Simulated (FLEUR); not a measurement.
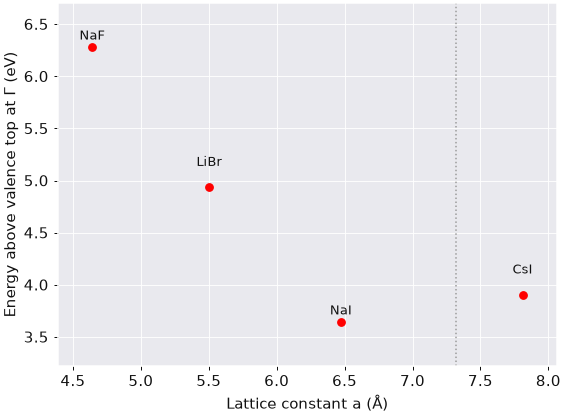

Lowest conduction level at Γ, counted from the valence-band top at Γ, for five rocksalt crystals against the lattice constant, each in its database cell. All by FLEUR with PBE, without spin-orbit coupling, no moments; potentials: all-electron.

| compound | a (Å) | k mesh | Γ (eV) |
| --- | --- | --- | --- |
| NaF | 4.640 | 10×10×10 | 6.28 |
| LiBr | 5.501 | 8×8×8 | 4.94 |
| NaI | 6.473 | 7×7×7 | 3.64 |
| CsI | 7.810 | 6×6×6 | 3.90 |

Question: CsBr (a = 7.322 Å, dotted line) is left out. Estimate its value at Γ.

Answer: A straight line through the other values at Γ gives 3.77 eV. The run gives 4.34 eV at Γ, so the line misses by 0.57 eV: a straight line in the lattice constant doesn't capture this level.

Question: Does the value at Γ follow the lattice constant?

Answer: Loosely: it tends to fall by about 0.7 eV per Å (correlation −0.83). That rests on NaF alone: without it the correlation is −0.58. More than one element changes from compound to compound, so size isn't the only cause. The lowest value is 3.64 eV (NaI) and the highest 6.28 eV (NaF).

LDA, GGA and most meta-GGA functionals understate gaps. Spin-orbit coupling is left out, which matters for Cs, I and Br. The usual form of CsBr is CsCl-type. The usual form of CsI is CsCl-type. The cells aren't all at rest for this functional, so they lie at different pressures.

Cost: 5 timed runs behind this (PBE single point; inputs of 2 atoms) took 31 s to 2.2 min of wall time each (median 54 s), on one thread of Arm Neoverse V1 or Intel Xeon Platinum 8259CL (Skylake/Cascade Lake). Launch command: `inpgen -f crystal.txt -profile fastHighL; fleur_MPI`. The hosts were shared, so the times are rough.
